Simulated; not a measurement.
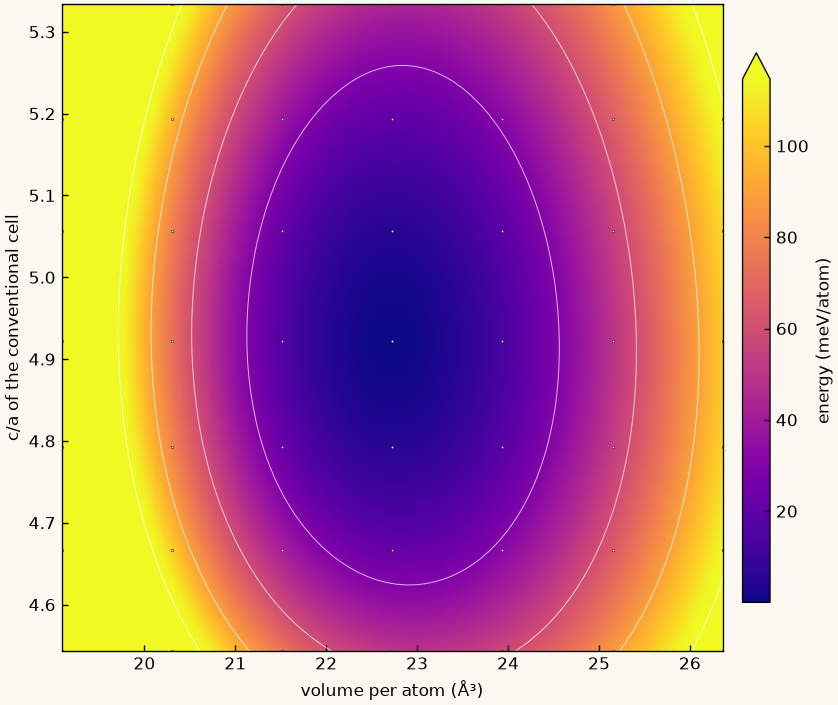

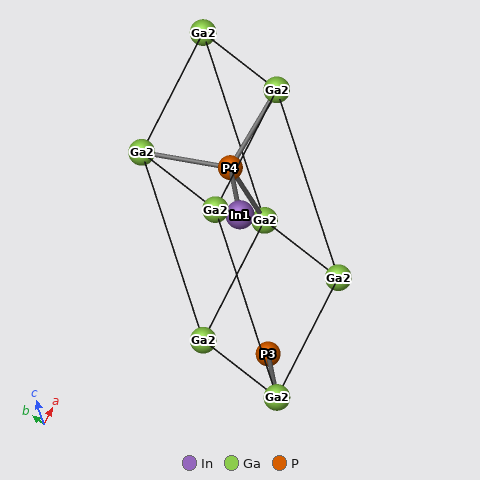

Energy landscape of InGaP2 (R3m, No. 160; 4 atoms in the cell). The energy is mapped over volume and the cell's shape. First axis: volume per atom. Second axis: c/a of the conventional cell. Nothing is relaxed (fractional coordinates fixed). Grid: 7 × 7 points. Points are written as (first, second). All energies are given in meV/atom relative to the lowest grid point. The band gap closes in part of the range. Theory: DFT PBEsol, scalar-relativistic, plane waves, PAW. Settings: cutoff 420 eV, k-mesh 9×9×9, gaussian smearing 0.05 eV, no spin polarisation.

The picture shows a smooth colour map with a few white contour lines, dots at the grid points, one colour for all values above the top of the scale. Between grid points the surface is interpolated. The second picture is the structure at the lowest point

> Where are the wells?

The lowest grid point is at (22.72 Å³, 4.923). It is the only kind of minimum in the scanned range. The highest grid point, (19.09 Å³, 4.543), lies 264 meV/atom above the lowest. Round the minimum the two coordinates are nearly uncoupled.

Grid values (meV/atom):

| c/a of the conventional cell ↓, volume per atom → | 19.09 | 20.30 | 21.51 | 22.72 | 23.94 | 25.15 | 26.36 |
| --- | --- | --- | --- | --- | --- | --- | --- |
| 5.334 | 246 | 128 | 65 | 44 | 53 | 86 | 135 |
| 5.193 | 212 | 98 | 38 | 20 | 32 | 67 | 118 |
| 5.056 | 192 | 80 | 22 | 5 | 19 | 54 | 107 |
| 4.923 | 186 | 74 | 17 | 0 | 14 | 50 | 102 |
| 4.793 | 195 | 82 | 23 | 5 | 18 | 53 | 105 |
| 4.667 | 221 | 104 | 42 | 22 | 32 | 66 | 116 |
| 4.543 | 264 | 142 | 75 | 51 | 57 | 87 | 134 |

The whole map (49 points run) took 5.6 min on 1 thread of AMD EPYC 9R45 96-Core Processor (Zen 5), with other jobs on the host.

PAW datasets: the set soft_1.
